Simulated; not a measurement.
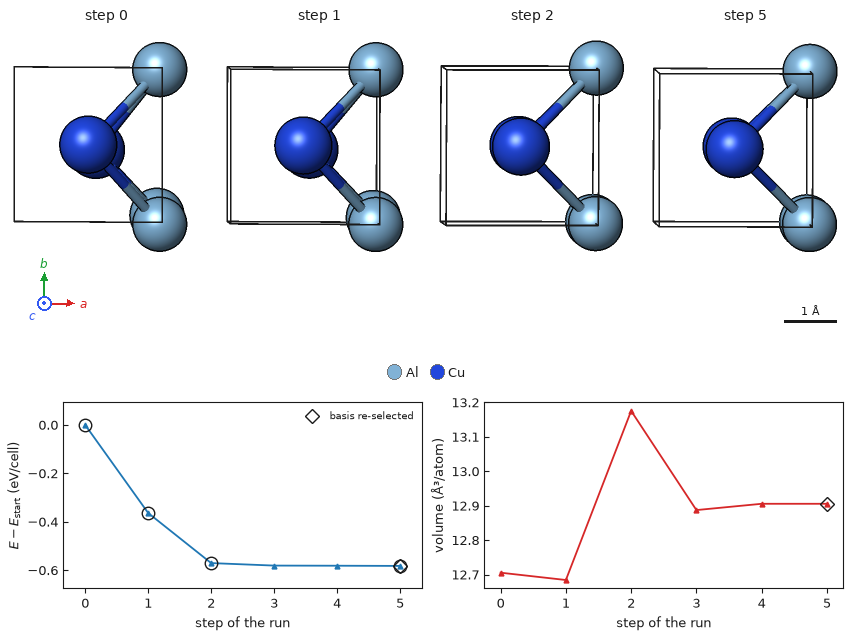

Frames of a relaxation of crystalline AlCu (set up in P1), marked on the history of the run. The picture is a ball-and-stick view of the cell of the calculation, seen along the c axis.

Case: all atoms moved at random, sigma 0.1 Å for each component, cell strained at random, sigma 0.03; relaxed back.

Computed with DFT PBEsol, scalar-relativistic, plane waves, PAW.

The input:
```yaml
crystal:
  lattice:
    - [2.8548911235, -0.0104307176, -0.057799449]
    - [-0.0104307176, 2.984442363, 0.0527618192]
    - [-0.115598898, 0.1055236384, 5.9692370386]
  atoms:
    - { symbol: Al, position: [-0.0355191629, 0.0458042077, 0.0271142013] }
    - { symbol: Al, position: [-0.0169806648, -0.0119021721, 0.482789169] }
    - { symbol: Cu, position: [0.5521216315, 0.4663514704, 0.2640448747] }
    - { symbol: Cu, position: [0.5003781962, 0.499746494, 0.726051755] }
basis:
  ecutwfc: 420
kpoints:
  mp_grid: { grid: [12, 12, 6] }
hamiltonian:
  xc: pbesol
scf:
  occupations: { method: gaussian, width: 0.15 }
output:
  forces: true
  stress: true
  eigenvalues: true
relax:
  adjacent_minimum: "off"
  f_tol: 0.01
  max_steps: 80
  cell: { stress_tol: 0.1 }
```

Command:
```bash
dft run input.yaml --threads 1 --pin off --max-ram 2560MiB --backend cpu --events-out ev --progress --plain --runs-dir out
```

Describe the path.

Answer. Over 4 accepted moves (5 points after the start) the energy falls by 0.582 eV per cell of the calculation. The largest force component goes from 1.8 to 0.00024 eV/Å. The pressure goes from 8.37 to 0.02 GPa. At 1 point the geometry stayed and the basis and grid were re-selected for the new cell (energy shift of 0.8 meV per cell of the calculation at most each time). The largest move relative to the cell is that of Al1, 0.23 Å along [2 −3 −2]. By element the largest moves are Al 0.23 Å, Cu 0.20 Å. The volume changes by +1.6 %, with a 2.855 → 2.957 Å (+3.6 %), b 2.985 → 2.953 Å (−1.1 %), c 5.971 → 5.910 Å (−1.0 %), α 88.0° → 89.9°, β 92.3° → 90.0°, γ 90.4° → 90.0°. Among the contacts that change: Al1–Cu4 2.948 → 2.561 Å, Al2–Cu3 2.242 → 2.558 Å, Al1–Cu3 2.290 → 2.561 Å, Al1–Cu4 (another image) 2.762 → 2.560 Å. The space group (tolerance 0.01 Å) goes from P1 (No. 1) to Pm-3m (No. 221). Cost: 4 min on 1 thread of AMD EPYC 7R43 64-Core Processor (Zen 3), with other jobs on the host, peak memory 0.78 GiB. Energy changes below include the shifts from bases selected anew. From step 0 to 1: Al1 moves most (0.12 Å), volume −0.2 %, energy −0.363 eV per cell of the calculation. From step 1 to 2: Cu3 moves most (0.16 Å), volume +3.9 %, energy −0.207 eV per cell of the calculation. From step 2 to 5: volume −2.0 %, energy −11.7 meV per cell of the calculation.
